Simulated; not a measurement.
**KCNO: density, localisation and related maps**

Input

```
crystal:
  lattice:
    - [0.0, 4.297554, 4.389186]
    - [3.573556, 0.0, 4.389186]
    - [3.573556, 4.297554, 0.0]
  atoms:
    - { symbol: K, position: [0.25, 0.25, 0.25] }
    - { symbol: K, position: [0.75, 0.75, 0.75] }
    - { symbol: C, position: [0.0, 0.0, 0.0] }
    - { symbol: C, position: [0.5, 0.5, 0.5] }
    - { symbol: "N", position: [0.357716, 0.357716, 0.642284] }
    - { symbol: "N", position: [0.642284, 0.642284, 0.357716] }
    - { symbol: O, position: [0.863193, 0.136807, 0.863193] }
    - { symbol: O, position: [0.136807, 0.863193, 0.136807] }
basis:
  ecutwfc: 420
kpoints:
  mp_grid: { grid: [6, 6, 6] }
hamiltonian:
  xc: pbe
scf:
  occupations: { method: gaussian, width: 0.02 }
output:
  forces: true
  stress: true
  eigenvalues: true
  populations: true
  write_density: true
  write_potential: true
  elf: true
  volumetric_format: npy
```

Run with:

```sh
dft run input.yaml --threads 1 --pin off --max-ram 2560MiB --backend cpu --events-out ev --progress --plain --runs-dir out
```

Below, planes, directions and counts refer to the conventional cell (a = 7.15 Å, b = 8.60 Å, c = 8.78 Å, α = 90.00°, β = 90.00°, γ = 90.00°).

Space group Fmmm; a cell that goes back to a database of computed crystals (as listed there, or changed since), not necessarily the ambient phase; not relaxed (largest force 0.6 eV/Å).

Method: DFT PBE, scalar-relativistic, plane waves, PAW.

The density is the valence pseudo-density of a PAW calculation; it isn't the true density close to the nuclei.

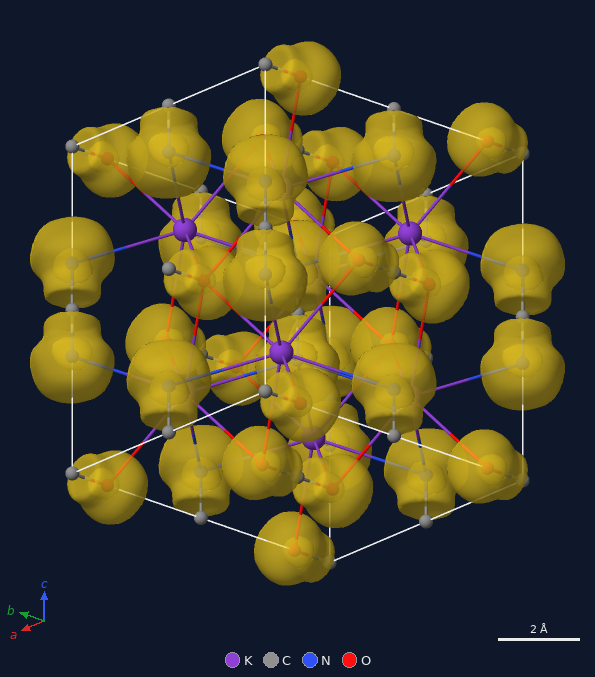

Figure 1. Isosurface of the ELF at 0.7 (yellow), seen at an oblique angle. Core shells and regions of very low density are left out. Sticks mark near contacts.

Describe the localisation domains.

Answer. The surface consists of eight regions on N in which the atom's valence shell and bonds are merged and eight regions on O in which the atom's valence shell and bonds are merged, counted in one cell of 32 atoms. Any copies at cell faces, edges or corners count once. Profiles from the grid: C–O (1.18 Å): the ELF peaks at about 0.80 between the atoms. C–N (1.25 Å): the ELF peaks at about 0.85 between the atoms.

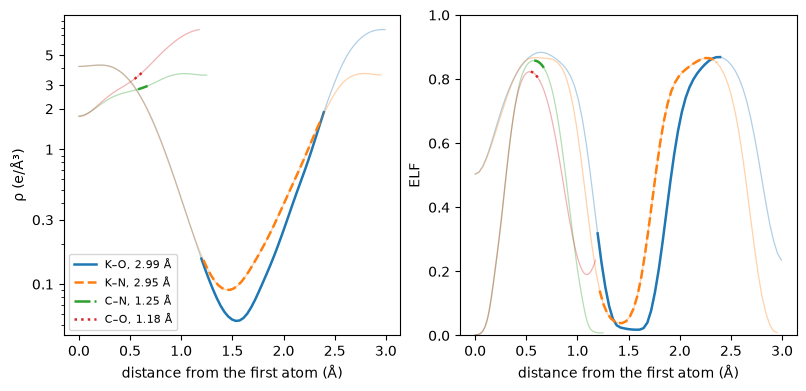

Figure 2. Valence pseudo-density and electron localisation function along straight lines between neighbouring atoms. Thin, pale parts lie inside the atomic spheres.

Compare the contacts.

Answer. K–O (2.99 Å): the density is about 0.05 e/Å³ at the midpoint; the ELF is about 0 at the midpoint: a closed-shell, largely ionic contact.
K–N (2.95 Å): ρ is about 0.09 e/Å³ halfway; the ELF is about 0.05 at the midpoint; an ionic contact with no shared pair.
C–N (1.25 Å): ρ is about 2.9 e/Å³ halfway; the ELF peaks at about 0.85 between the atoms.
C–O (1.18 Å): ρ is about 3.5 e/Å³ halfway; the ELF peaks at about 0.80 between the atoms.

Does the calculation give a band gap?

Answer. It is gapped, with a Kohn–Sham gap of 2.0 eV at the computed k-points, an upper bound to the gap of this method.

Timing: the PBE single point behind this (8 atoms in its input) took 19 s of wall time on one thread of Arm Neoverse V1, with a peak memory of 0.45 GiB. The host was shared, so the time is rough. The program was a development build.
